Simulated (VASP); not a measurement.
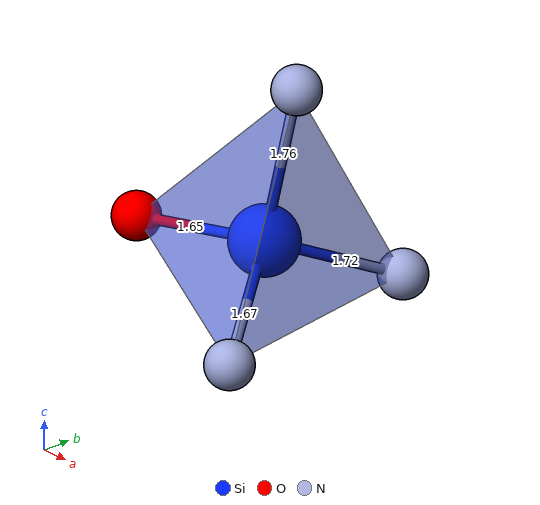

The SiON3 unit about Si in Si2N2O. Origin: an entry of the Crystallography Open Database, as set up for an electronic-structure calculation.

Si2N2O, space group Cmc2_1 (No. 36), a = 8.869 Å, b = 5.493 Å, c = 4.849 Å, α = 90.00°, β = 90.00°, γ = 90.00°

| site | Wyckoff | x | y | z |
| --- | --- | --- | --- | --- |
| Si | 8b | 0.1808 | 0.8470 | 0.7690 |
| O | 4a | 0.5000 | 0.2875 | 0.7300 |
| N | 8b | 0.2177 | 0.8736 | 0.1240 |

**Compute the usual distortion measures of this polyhedron.**

It is closest to the tetrahedron.

```tsv
measure	value
mean bond length	1.698 Å
bond-length distortion index (Baur)	0.024
effective coordination number (Hoppe)	3.91
shape measure against the tetrahedron	0.08
shape measure against the see-saw	9.02
centre off the ligands' centroid by	0.05 Å
polyhedral volume	2.51 Å³
quadratic elongation	1.002
bond-angle variance	4.4 deg²
τ4	0.97
```

Timing: the PBE single point behind this (10 atoms in its input) needed 4.1 min of wall time on one MPI rank of Intel Xeon Platinum 8488C (Sapphire Rapids). Launch command: `mpirun -np 1 vasp_std > vasp.out`. The host was shared with other jobs.
